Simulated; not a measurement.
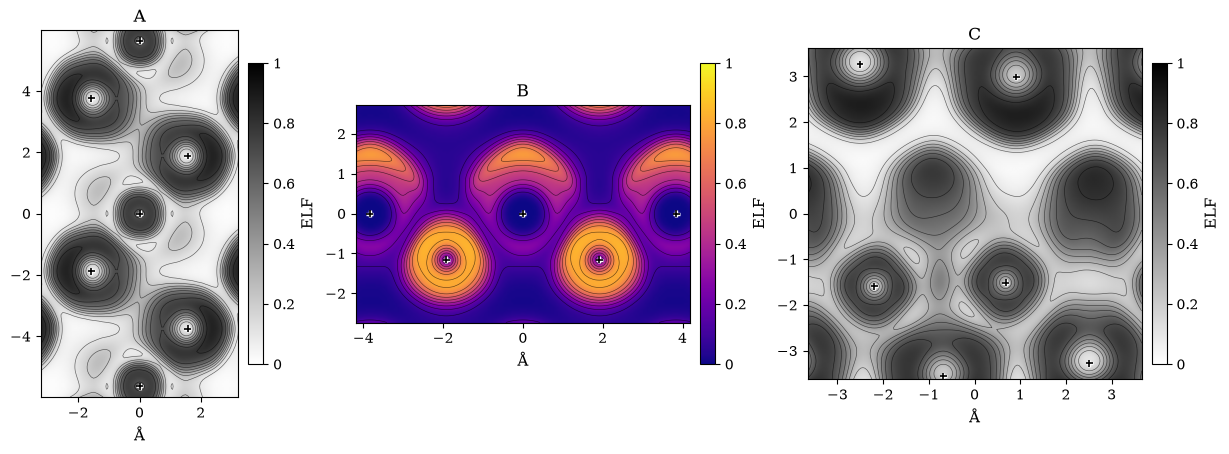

The electron localisation function of 3 systems, each on a plane through atoms (crosses mark nuclei in the plane).

Computed with DFT PBE+D3(BJ), scalar-relativistic, plane waves, PAW.

System 1: VSe₂, the (110) plane of the conventional cell. Space group P-3m1; changed on purpose from its base cell (volume × 0.94, shape and atoms relaxed); computed pressure about 3 GPa in this cell; computed without spin polarisation.

System 2: ReSe₂, the (010) plane of the conventional cell. Space group P-1; computed without spin polarisation.

System 3: SnO, the (010) plane of the conventional cell. Space group P4/nmm.

```xyz
4
Lattice="3.8366 0.0000 0.0000 0.0000 3.8366 0.0000 0.0000 0.0000 4.7595" Properties=species:S:1:pos:R:3 pbc="T T T"
Sn    1.9183    0.0000    1.1588
Sn    0.0000    1.9183    3.6007
O     0.0000    0.0000    0.0000
O     1.9183    1.9183    0.0000
```

> Match each panel to its system.

Panel A is system 1, VSe₂: the plane holds V and Se. V–Se (2.45 Å): the ELF is about 0.50 at the midpoint. Panel B is system 3, SnO: the plane holds Sn and O. Sn–O (2.24 Å): the ELF peaks at about 0.85 in the valence shell of O, 0.6 Å from its nucleus, and is about 0.20 at the midpoint; no shared electron pair shows on this line. Panel C is system 2, ReSe₂: the plane holds Re and Se. Re–Se (2.48 Å): the ELF is about 0.45 at the midpoint.

Wall time of the runs: PBE+D3(BJ) single point (4 atoms), 36 s on 2 threads of Intel Xeon 6975P-C (Granite Rapids); PBE+D3(BJ) fixed-volume relaxation (3 atoms), 43 s on one thread of Intel Xeon Platinum 8488C (Sapphire Rapids); PBE+D3(BJ) cell relaxation (12 atoms), 5.3 min on 4 threads of Arm Neoverse V2. The times give a sense of scale, and aren't a controlled comparison. The hosts were shared, and the program was a development build.
